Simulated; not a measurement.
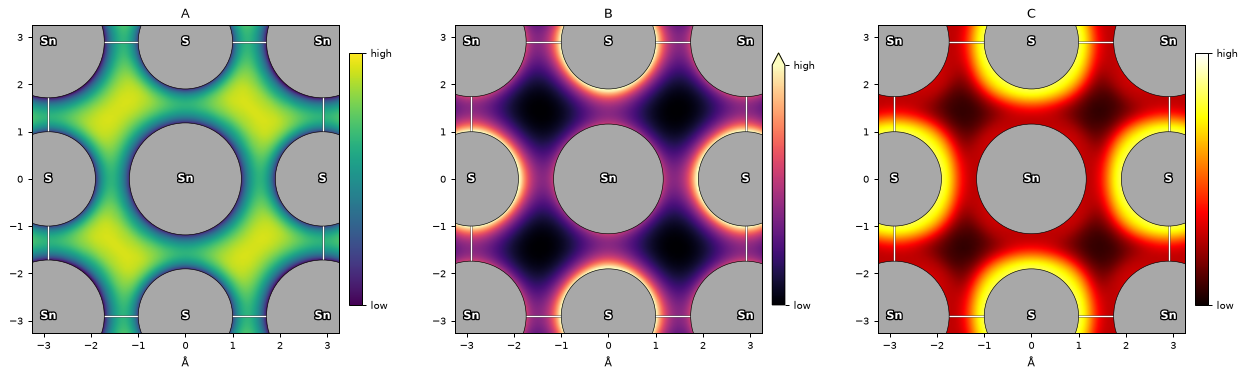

SnS: 3 fields on the (001) plane of the conventional cell, with unlabelled colour scales. Grey discs cover the atomic cores.

Space group Fm-3m.

Level of theory: Kohn-Sham DFT of a periodic cell, HSE06, built-in PAW.

The panels show electron localisation function, electrostatic potential energy of an electron and valence pseudo-density in some order. Assign them.

Panel A: electrostatic potential energy of an electron (low next to the atoms, rising into the space between them). Panel B: valence pseudo-density. Panel C: electron localisation function. From the grid: Sn–S (2.90 Å): the density is about 0.24 e/Å³ at the midpoint; the ELF peaks at about 0.85 in the valence shell of S, 0.8 Å from its nucleus, and drops to about 0.25 between the two atoms.

Timing: the run behind this (2 atoms in its input) took 13 s of wall time on one thread of Arm Neoverse V2, with a peak memory of 0.62 GiB. The host was shared, so the time is rough. The program was a development build.
